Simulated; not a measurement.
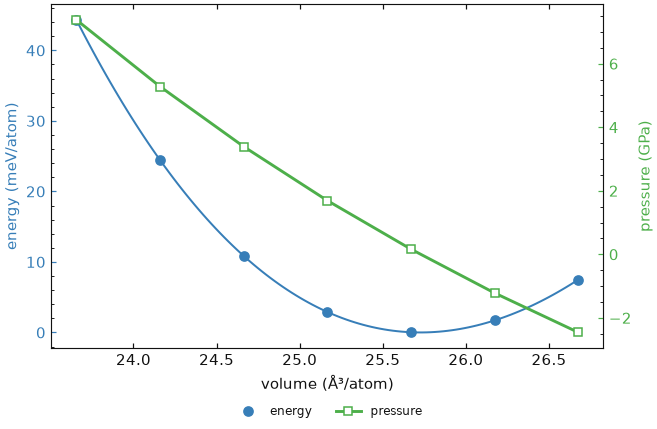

The figure shows the energy and pressure against volume for InP, space group F-43m (No. 216).

Cell as given: a = 4.144 Å, b = 4.144 Å, c = 4.144 Å, α = 60.00°, β = 60.00°, γ = 60.00°; 2 atoms.

Method: plane-wave DFT, no spin polarisation; energies at scaled volumes of the given cell, shape and fractions fixed, counted from the fit's minimum, third-order Birch-Murnaghan fit. Level: CAM-B3LYP.

k mesh 4×4×4; occupations Fermi–Dirac; smearing width 0.05 eV; potentials built-in PAW; wave cutoff 420 eV; density cutoff 1680 eV.

Q: Give the fitted equation-of-state parameters.

A: A third-order Birch–Murnaghan fit gives V0 = 25.73 Å³/atom, B0 = 73.2 GPa and B′ = 4.5.

Q: What does the pressure do across the range?

A: It falls from 7.38 GPa at volume 23.66 Å³/atom to −2.46 GPa at 26.68 Å³/atom, and changes sign near 25.73 Å³/atom.

Note: coarse k mesh; the functional was run on potentials made for another functional.

Time and hardware: the CAM-B3LYP equation of state behind this (2 atoms in its input) took 78 s on 2 threads of Arm Neoverse V1. The host was shared, and the program was a development build.
